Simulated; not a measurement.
# Calculations on SiO2 and related structures

Part 1: Relaxation

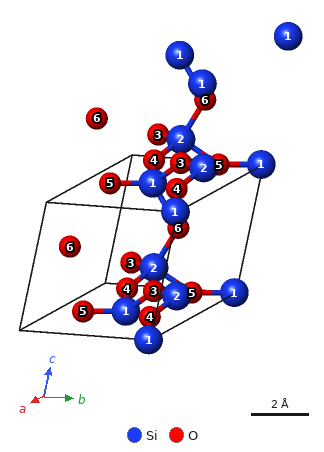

This is the input geometry for a relaxation of crystalline SiO2 (set up in P1). The picture is a ball-and-stick view of the larger cell on standard axes (2 times the calculation's cell), repeated 1 × 1 × 2 with one cell outlined, seen slightly off an axis.

Method: DFT r2SCAN, scalar-relativistic, plane waves, PAW.

Input file:
```yaml
crystal:
  lattice:
    - [-2.4732446033, 2.4732446033, 3.6563572069]
    - [2.4732446033, -2.4732446033, 3.6563572069]
    - [2.4732446033, 2.4732446033, -3.6563572069]
  atoms:
    - { symbol: Si, position: [7.01441e-05, 0.014725261, 0.0156287388] }
    - { symbol: Si, position: [0.7500701441, 0.264725261, 0.5156287388] }
    - { symbol: O, position: [0.9732366319, 0.639725261, 0.8637952266] }
    - { symbol: O, position: [0.3750701441, 0.2378917488, 0.3637952266] }
    - { symbol: O, position: [0.7769036563, 0.139725261, 0.167462251] }
    - { symbol: O, position: [0.8746492797, -0.0467927926, 0.5736898184] }
basis:
  ecutwfc: 500
kpoints:
  mp_grid: { grid: [6, 6, 6] }
hamiltonian:
  xc: r2scan
scf:
  occupations: { method: gaussian, width: 0.05 }
output:
  forces: true
  stress: true
  eigenvalues: true
relax:
  adjacent_minimum: "off"
  f_tol: 0.01
  max_steps: 80
```

Command:
```bash
dft run input.yaml --threads 2 --pin off --max-ram 5120MiB --backend cpu --events-out ev --progress --plain --runs-dir out
```

**Where does the relaxation end?**

O6 moves most: 0.37 Å along −b. By element the largest moves are O 0.37 Å, Si 0.08 Å. The lattice vectors keep their values. Some distances before and after: Si1–O6 1.819 → 1.613 Å, Si2–O6 1.781 → 1.613 Å. Among the angles between lasting bonds that change: Si1–O6–Si2 117.4° → 144.9°, O5–Si2–O6 95.1° → 108.8°, O3–Si1–O6 95.9° → 108.8°. Within 0.06 Å the space group is C2 at the start and I-42d at the end; at a tighter tolerance it can be lower. After 3 accepted moves (4 points after the start) the energy has fallen by 196 meV per atom. Largest force component: 5.2 eV/Å at the start, 0.0029 eV/Å at the end. 1 step only repeated the SCF at the same geometry.

The end point in the same view:

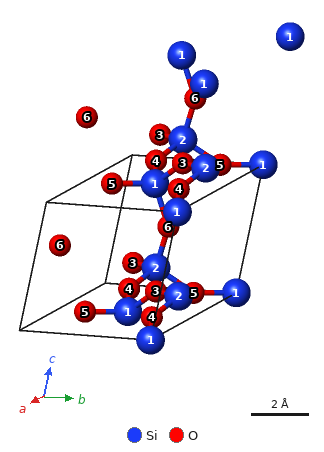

Part 2: Relaxation

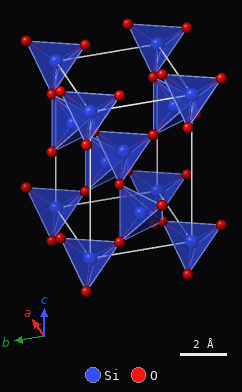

Crystalline SiO2 (set up in I-42d), before the relaxation. Style: polyhedral. Shown: the conventional cell (2 times the calculation's cell), from a free direction. Lengths and directions refer to the drawn axes.

Level of theory: DFT r2SCAN, scalar-relativistic, plane waves, PAW.

The input:
```yaml
crystal:
  lattice:
    - [-2.37405, 2.37405, 3.744]
    - [2.37405, -2.37405, 3.744]
    - [2.37405, 2.37405, -3.744]
  atoms:
    - { symbol: Si, position: [0.0, 0.0, 0.0] }
    - { symbol: Si, position: [0.75, 0.25, 0.5] }
    - { symbol: O, position: [0.99838, 0.625, 0.87338] }
    - { symbol: O, position: [0.375, 0.24838, 0.37338] }
    - { symbol: O, position: [0.75162, 0.125, 0.12662] }
    - { symbol: O, position: [0.875, 0.00162, 0.62662] }
basis:
  ecutwfc: 500
kpoints:
  mp_grid: { grid: [8, 8, 8] }
hamiltonian:
  xc: r2scan
scf:
  occupations: { method: gaussian, width: 0.02 }
output:
  forces: true
  stress: true
  eigenvalues: true
relax:
  adjacent_minimum: "off"
  f_tol: 0.005
  max_steps: 80
  cell: { stress_tol: 0.05 }
```

Launched with:
```bash
dft run input.yaml --threads 2 --pin off --max-ram 5120MiB --backend cpu --events-out ev --progress --plain --runs-dir out
```

Predict the outcome.

The largest moves relative to the cell, 0.12 Å, are those of O3, O4, O5 and O6. O6 goes along +a. Si stays in place. Cell: a = b 4.748 → 4.946 Å (+4.2 %), c 7.488 → 7.313 Å (−2.3 %). Volume +6.0 %. Among the contacts that change: Si1–O3 1.621 → 1.613 Å. Bond angles that change, for instance: Si1–O6–Si2 137.6° → 145.0°. The space group stays I-42d (No. 122). After 5 accepted moves (6 points after the start) the energy has fallen by 7.8 meV per atom. Largest force component: 0.19 eV/Å at the start, 0.00062 eV/Å at the end. Pressure: −1.32 GPa at the start and 0.00 GPa at the end. At 1 point the geometry stayed and the basis and grid were re-selected for the new cell (energy shift of 0.2 meV per atom at most each time).

After the run, drawn alike:

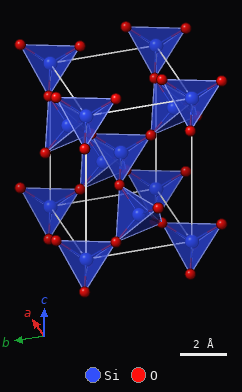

Part 3: A change

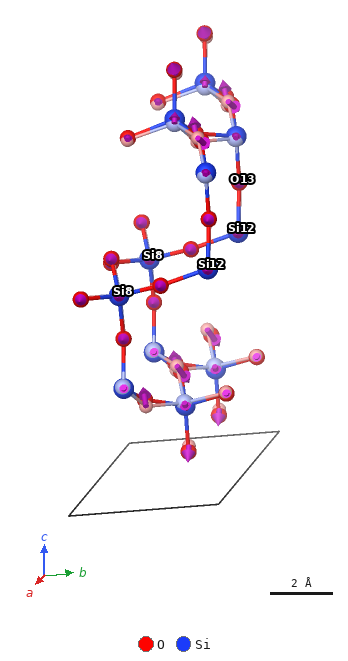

A (1 0 1) slab of SiO₂ as cut from the relaxed bulk, drawn pale, and a changed version of it, drawn solid. The purple arrows show how the atoms are displaced, magnified 3 times. Style: ball-and-stick. Shown: the 2 × 1 repeat of the cell, outlined in the plane, without the vacuum, slightly off an axis.

Level of theory: DFT PBE, scalar-relativistic, plane waves, PAW. Set-up: plane-wave cutoff 420 eV; occupations gaussian; no spin polarisation. The k-mesh is chosen for each cell (6×6×6, 6×6×1). Smearing widths differ between the runs.

Question: Describe the change and its computed effect.

Answer: The atoms of the slab are relaxed at the bulk's in-plane cell. The slab isn't stoichiometric; relaxing it gains 0.023 J/m². The top spacing, between the O and SiO planes, goes from 1.63 to 1.80 Å (+10.9 %), the bottom one (O to SiO) from 1.63 to 1.80 Å (+10.9 %). The cell stays as it was. The largest moves relative to the layer's centre, 0.33 Å, are those of O atoms. By element the largest moves are O 0.33 Å, Si 0.15 Å. Near-neighbour distances before and after: O–Si 1.626 → 1.618 to 1.640 Å.

Wall time of the runs, where recorded: r2SCAN relaxation (6 atoms), 2 min on 2 threads of Intel Xeon Platinum 8259CL (Skylake/Cascade Lake); PBE single point (19 atoms), 2.5 min on 2 threads of Arm Neoverse V1; PBE relaxation (19 atoms), 15 min on 2 threads of Arm Neoverse V1. Each time covers all that its run computed. The hosts were shared with other jobs. The program was a development build.
